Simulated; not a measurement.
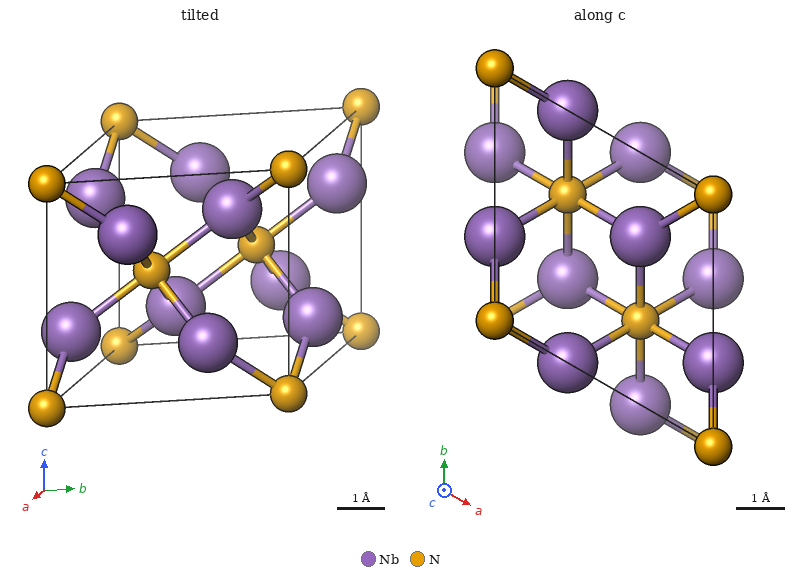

Ball-and-stick drawing of the structure, looking slightly off an axis and along the c axis. The frame is the conventional unit cell; atoms at its boundary are shown with their periodic copies. Cell: a = 5.32 Å, b = 5.32 Å, c = 4.99 Å, α = 90.00°, β = 90.00°, γ = 120.00°.

The cell started as a structure listed in the Materials Project. Earlier steps of the study may have refined or changed the cell and positions. A calculation with the program used it as input.

> Explain the picture.

The structure is one of Nb₂N. The structure has P-31m (No. 162) symmetry and a primitive hexagonal lattice. One cell contains 6 Nb, 3 N, 9 atoms in all. Nb bonds to three N at about 2.2 Å. The coordination shell of N holds six Nb in an octahedral arrangement at about 2.2 Å. Some metal-metal contacts may not be counted. The bonds build a three-dimensional framework.

Results below were computed with an electronic-structure code, DFT PBE, scalar-relativistic, plane waves, PAW; the settings were cutoff 420 eV, a 12×12×8 mesh of k-points, Gaussian smearing of 0.1 eV, no spin polarisation.

> Metal or not?

No gap: in this calculation bands cross the Fermi level.

> Predict the Bader charges.

Nb +0.86 e; N -1.71 e.

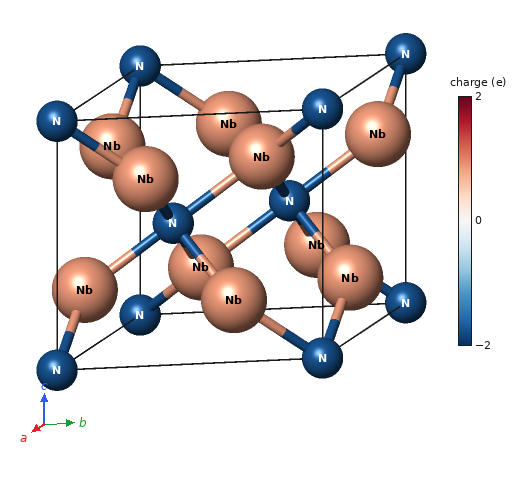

The atoms coloured by those charges. The run's cell of 9 atoms is drawn.

> Do the forces and the stress vanish for this geometry?

Yes. All forces vanish to within 0.01 eV/Å. The pressure is 0.0 GPa, close to zero.

Time and hardware: the PBE single point behind this (9 atoms in its input) took 7.3 min of wall time on 2 threads of Intel Xeon at 2.5 GHz (Skylake/Cascade Lake), with a peak memory of 1.9 GiB. The command was `dft run input.yaml --threads 2 --pin off --max-ram 5120MiB --backend cpu --events-out ev --progress --plain --runs-dir out`. The host was shared with other jobs. The program was a development build.
